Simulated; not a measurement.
Cu

The calculation's input:

```
crystal:
  lattice:
    - [0.0, 0.0, -2.7386280485]
    - [0.0, -2.8953822153, 0.0]
    - [-2.8953822153, 0.0, 0.0]
  atoms:
    - { symbol: Cu, position: [0.5, 0.5, 0.5] }
    - { symbol: Cu, position: [0.0, 0.0, 0.0] }
basis:
  ecutwfc: 500
kpoints:
  mp_grid: { grid: [12, 12, 12] }
hamiltonian:
  xc: r2scan
scf:
  occupations: { method: gaussian, width: 0.15 }
output:
  forces: true
  stress: true
  eigenvalues: true
  write_density: true
  write_potential: true
  elf: true
  volumetric_format: npy
```

Launched as:

```sh
dft run input.yaml --threads 1 --pin off --max-ram 2560MiB --backend cpu --events-out ev --progress --plain --runs-dir out
```

Below, planes, directions and counts refer to the conventional cell (a = 2.90 Å, b = 2.90 Å, c = 2.74 Å, α = 90.00°, β = 90.00°, γ = 90.00°).

Space group I4/mmm; a cell that goes back to a database of computed crystals (as listed there, or changed since), not necessarily the ambient phase; computed without spin polarisation.

Theory: DFT r2SCAN, scalar-relativistic, plane waves, PAW.

What can the converged valence pseudo-density and electron localisation function tell about the bonding?

Cu–Cu (2.46 Å): ρ at the midpoint is about 0.3 e/Å³; the ELF is about 0.20 at the midpoint (no shared electron pair shows on this line).

Does the calculation make it a metal, or give it a gap?

It is metallic or semimetallic at this level of theory: no gap opens.

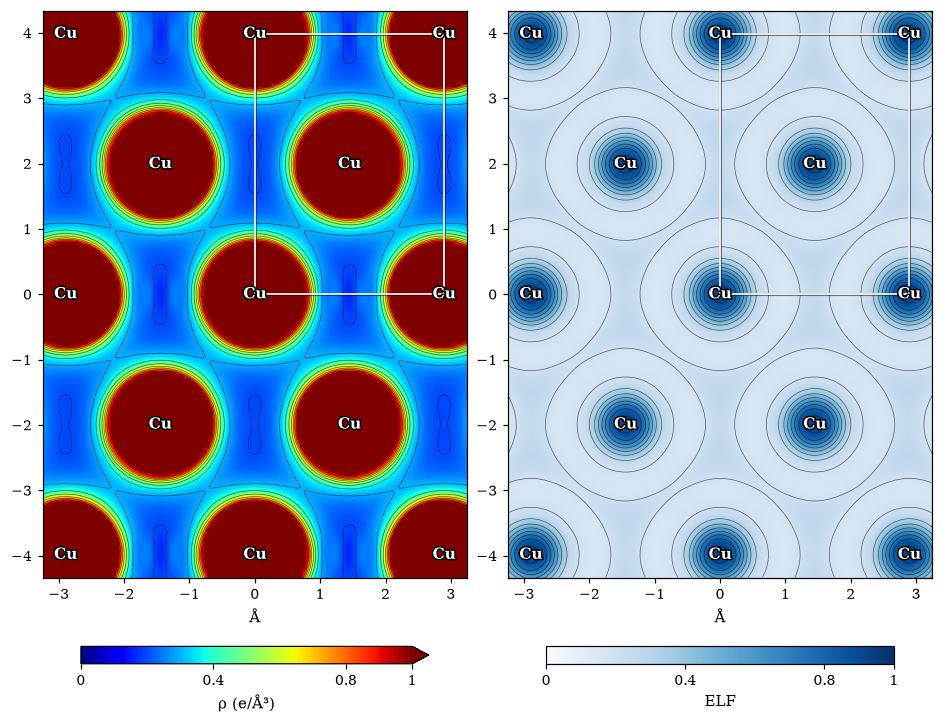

Computed valence pseudo-density and electron localisation function on the (101̄) plane of the conventional cell, in this order. 

In a PAW calculation such maps are meaningful between the atoms, not at the nuclei.

The r2SCAN single point behind this (2 atoms in its input) took 11 s of wall time on one thread of Intel Xeon Platinum 8488C (Sapphire Rapids), with a peak memory of 0.49 GiB. The host was shared with other jobs. The program was a development build.
